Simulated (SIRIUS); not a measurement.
## CdCl$_{2}$: 7 runs along one coordinate

System: CdCl$_{2}$ (3 atoms in the cell).
Method: Kohn-Sham DFT of a periodic cell, PBEsol, dojo-sr-pbesol-0.4.1-standard, no spin polarisation (SIRIUS 7.12.0).

The 7 runs differ only in the geometry, by an even scaling of the cell at fixed fractional positions. The structure derives from an entry of the Crystallography Open Database.

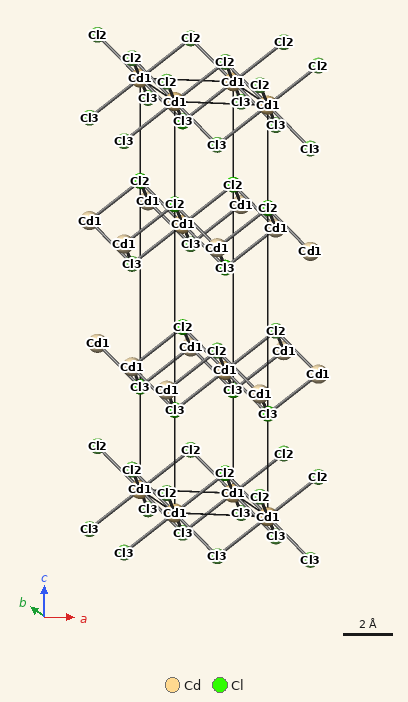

Figure 1. The structure of run 4 (ball-and-stick view of the cell 3 times as large as that of the calculation, set on its symmetry axes, seen slightly off an axis; neighbours outside the cell are drawn fainter; atoms are numbered from 1 in the order of the input). An atom can appear more than once, as a periodic image.

## Input of run 4
```
{
  "control": {
    "processing_unit": "cpu",
    "verbosity": 2,
    "num_bands_to_print": 26,
    "print_forces": true,
    "print_stress": true
  },
  "parameters": {
    "electronic_structure_method": "pseudopotential",
    "xc_functionals": ["XC_GGA_X_PBE_SOL", "XC_GGA_C_PBE_SOL"],
    "gk_cutoff": 10.1,
    "pw_cutoff": 20.2,
    "ngridk": [8, 8, 8],
    "shiftk": [0, 0, 0],
    "smearing": "fermi_dirac",
    "smearing_width": 0.0018374661,
    "num_bands": 26,
    "num_mag_dims": 0,
    "num_dft_iter": 100,
    "energy_tol": 1e-08,
    "density_tol": 1e-06
  },
  "iterative_solver": {
    "type": "davidson",
    "min_tolerance": 1e-10
  },
  "mixer": {
    "type": "anderson",
    "beta": 0.7,
    "max_history": 8
  },
  "settings": {
    "tol_ne": 1e-10,
    "pseudo_grid_cutoff": 6.5
  },
  "unit_cell": {
    "lattice_vectors": [
      [0.308987437223, 0.178393980059, 0.934185394618],
      [-0.308987437223, 0.178393980059, 0.934185394618],
      [0.0, -0.356787960117, 0.934185394618]
    ],
    "lattice_vectors_scale": 11.7730443108,
    "atom_coordinate_units": "lattice",
    "atom_types": ["Cd", "Cl"],
    "atom_files": {
      "Cl": "Cl.json",
      "Cd": "Cd.json"
    },
    "atoms": {
      "Cd": [
        [0.0, 0.0, 0.0]
      ],
      "Cl": [
        [0.75, 0.75, 0.75],
        [0.25, 0.25, 0.25]
      ]
    }
  }
}
```

Command:
```bash
upf_to_json Cl.upf
upf_to_json Cd.upf
OMP_NUM_THREADS=4 sirius.scf --input=sirius.json --output=out.json --task=0
```

Lattice vectors (Å) and fractional positions of run 4:
```
   1.925000    1.111399    5.820000
  -1.925000    1.111399    5.820000
   0.000000   -2.222799    5.820000
Cd  0.000000  0.000000  0.000000
Cl  0.750000  0.750000  0.750000
Cl  0.250000  0.250000  0.250000
```

Run 2 has the same physical settings and fractional positions; its lattice vectors (Å) are:
```
   1.898983    1.096379    5.741342
  -1.898983    1.096379    5.741342
   0.000000   -2.192757    5.741342
```

## Results, with one run withheld

```csv
run,volume per atom (Å³),"free energy per atom, from the lowest run given (meV)",pressure (GPa),gap on the mesh (eV)
1,23.409,4.90,1.98,3.50
2,23.907,?,?,?
3,24.405,0.00,−0.37,3.34
4,24.903,2.62,−1.35,3.27
5,25.401,8.13,−2.22,3.20
6,25.899,16.18,−3.00,3.13
7,26.397,26.50,−3.68,3.07
```

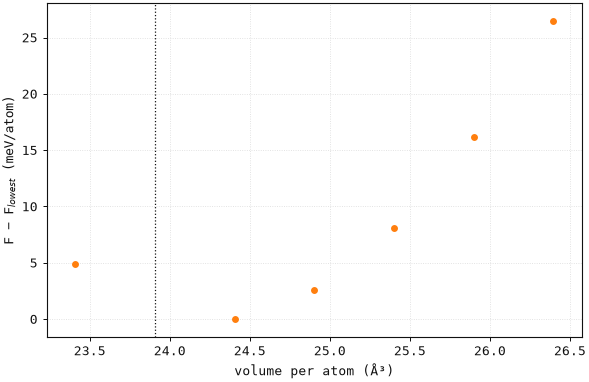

Figure 2. Free energy per atom of the runs given; the dotted line marks run 2.

Fit the runs given and predict run 2.

A cubic polynomial in V^(−2/3) (the Birch–Murnaghan form), fitted to the 6 runs given, misses them by under 0.01 meV per atom. With x = V^(−2/3) − 0.11685 Å⁻², it reads F = 3.821 − 3145.7 x + 6.1345e+05 x² + 2.2406e+06 x³ (meV per atom). At run 2 it gives 0.62 meV per atom, and the run itself gives 0.62. The slope of the fit gives a pressure −dF/dV of 0.76 GPa there, and the run prints 0.74 GPa. The fit has its minimum at 24.244 Å³ per atom, where V d²F/dV² gives 52.8 GPa. Cell shape and fractional positions are held, so this is the stiffness under even scaling; the relaxed bulk modulus wasn't computed and can be far lower in a crystal of layers, chains or molecules like this one. The gap on the mesh goes, without turning, from 3.50 eV in run 1 to 3.07 eV in run 7; run 2 has 3.42 eV. These are gaps of this functional on this mesh, which can miss the band edges; they aren't the measured gap.

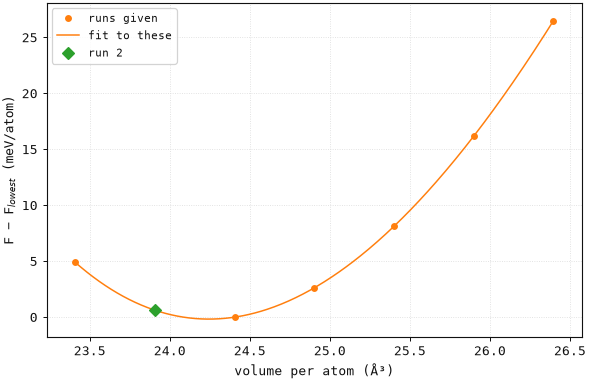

Figure 3. The fit and the withheld run.

## Some lines of the output (run 2)
```
[...]
[find] Total energy                   :    -208.04410500 (Ha),    -416.08821000 (Ry)
[find] Free energy (E-TS)             :    -208.04410500 (Ha),    -416.08821000 (Ry)
[find] band gap (eV)                  :       3.41756263
[find] Efermi                         :       0.20765845
[find] band gap (eV)                  :       3.41758665
[find] Efermi                         :       0.20765764
[find] Total energy                   :    -208.04410500 (Ha),    -416.08821001 (Ry)
[find] Free energy (E-TS)             :    -208.04410500 (Ha),    -416.08821001 (Ry)
[find] band gap (eV)                  :       3.41758798
[find] Efermi                         :       0.20765588
[find] band gap (eV)                  :       3.41758446
[find] Efermi                         :       0.20765573
[find] band gap (eV)                  :       3.41758174
[find] Efermi                         :       0.20765399
```

Timing: 7 timed runs behind this (PBEsol single point; inputs of 3 atoms) took 2 to 2.3 min of wall time each (median 2 min), on 4 threads of Intel Xeon 6975P-C (Granite Rapids). The hosts were shared with other jobs, which can slow a run.
